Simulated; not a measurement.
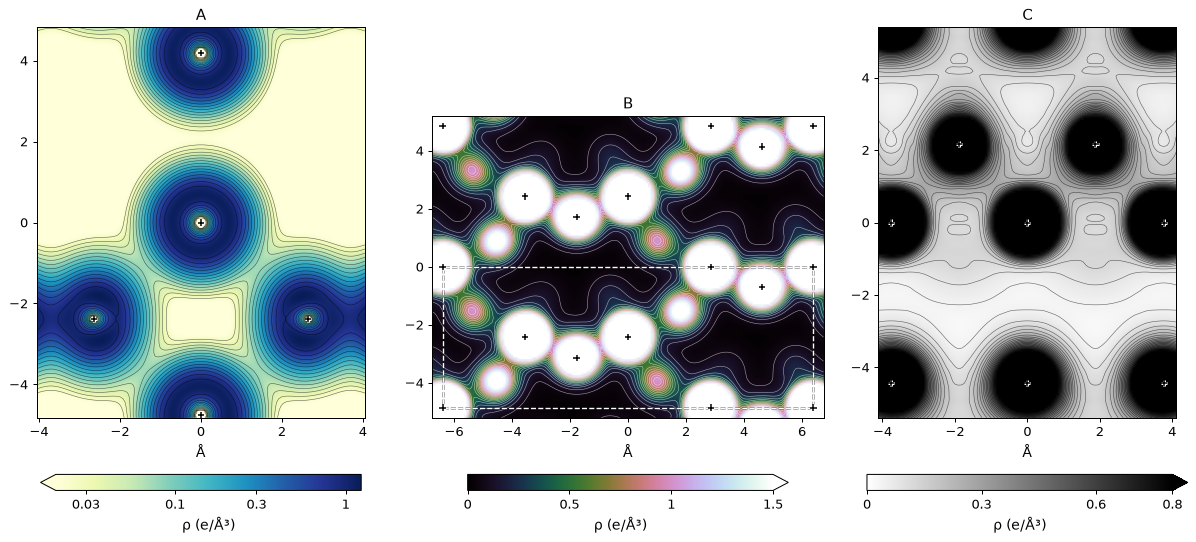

The valence electron density of 3 systems, each on a plane through atoms (crosses mark nuclei in the plane).

Level of theory: DFT, PAW plane waves, r2SCAN.

System 1: Ta$_{2}$O$_{5}$, the (001) plane of the conventional cell. Space group C2/c.

System 2: CsS, the (100) plane of the conventional cell. Space group Immm.

```yaml
crystal:
  lattice:
    - [0.00000, 0.00000, -5.20152]
    - [7.40687, 0.00000, 0.00000]
    - [0.00000, -8.94185, 0.00000]
  atoms:
    - { symbol: Cs, position: [0.50000, 0.00000, 0.76634] }
    - { symbol: Cs, position: [0.00000, 0.50000, 0.26634] }
    - { symbol: Cs, position: [0.50000, 0.00000, 0.23366] }
    - { symbol: Cs, position: [0.00000, 0.50000, 0.73366] }
    - { symbol: S, position: [0.50000, 0.64273, 0.50000] }
    - { symbol: S, position: [0.00000, 0.14273, 0.00000] }
    - { symbol: S, position: [0.50000, 0.35727, 0.50000] }
    - { symbol: S, position: [0.00000, 0.85727, 0.00000] }
```

System 3: ZrGeTe, the (010) plane of the conventional cell. Space group P4/nmm; built by placing these elements on a known structure type.

Q: Match each panel to its system.

A: Panel A is system 2, CsS: the plane holds Cs and S. Cs–S (3.56 Å): ρ at the midpoint is about 0.07 e/Å³. Panel B is system 1, Ta$_{2}$O$_{5}$: the plane holds Ta and O. Ta–O (1.91 Å): the density is about 1.1 e/Å³ at the midpoint. Panel C is system 3, ZrGeTe: the plane holds Zr, Te and Ge. Zr–Ge (2.87 Å): the density is about 0.28 e/Å³ at the midpoint.

Run times: 3 timed runs behind this (inputs of 4 to 14 atoms) took 2.5 to 6.9 min of wall time each, on 2 threads of Arm Neoverse V1. Launch command: `dft run input.yaml --threads 2 --pin off --max-ram 3584MiB --backend cpu --events-out ev --progress --plain --runs-dir out`. The hosts were shared with other jobs. The program was a development build.
